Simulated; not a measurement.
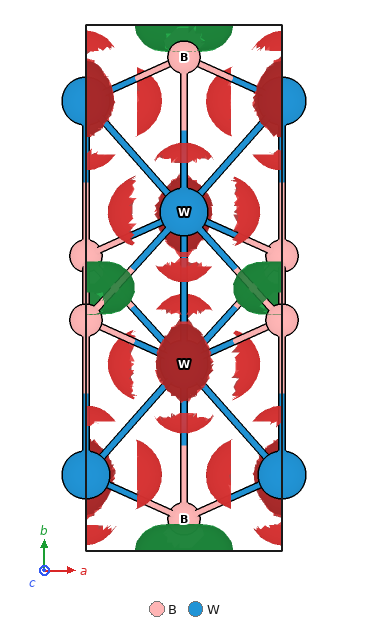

BW. Density of the crystal less the sum of free-atom densities: green surfaces at +0.05 and red ones at −0.05 e/Å³, in the conventional cell seen along the c axis (the regions close to the nuclei are left out). Cores are masked to 0.7 Å (B) and 1.0 Å (W).

Space group Cmcm; the calculation finds a residual pressure of about 4 GPa at this fixed cell. The cell comes from a database of computed structures, not from a measurement.

These are results of DFT PBE, scalar-relativistic, plane waves, PAW, not measurements.

In a PAW calculation such maps are meaningful between the atoms, not at the nuclei.

```
B W
1.0
     3.16181    0.00000    0.00000
     0.00000    8.48223    0.00000
     0.00000    0.00000    3.09513
B W
4 4
Direct
  0.50000 0.93898 0.75000
  0.00000 0.43898 0.75000
  0.00000 0.56102 0.25000
  0.50000 0.06102 0.25000
  0.50000 0.64461 0.75000
  0.00000 0.14461 0.75000
  0.00000 0.85539 0.25000
  0.50000 0.35539 0.25000
```

### Where does charge go when the atoms form this crystal?

B–B (1.86 Å): Δρ is +0.07 e/Å³ at the midpoint. B–W (2.32 Å): Δρ is +0.014 e/Å³ at the midpoint (close to a masked core, so read it with care). W–W (2.84 Å): Δρ is +0.04 e/Å³ at the midpoint. Over the whole cell, outside the masked cores, the largest gain, 0.07 e/Å³, lies 0.9 Å from a boron nucleus, and the largest loss lies at the edge of the masked core of W. In all about 0.17 e an atom is rearranged against the free atoms. Bader charges: B −0.76 and W +0.76 e. Among metals such charges hang on how the charge between the atoms is shared out.

The run behind this (4 atoms in its input) needed 1.7 min on one thread of Arm Neoverse N1, with a peak memory of 0.45 GiB. The command was `dft run input.yaml --threads 1 --pin off --max-ram 2560MiB --backend cpu --events-out ev --progress --plain --runs-dir out`. The host was shared with other jobs. The program was a development build.
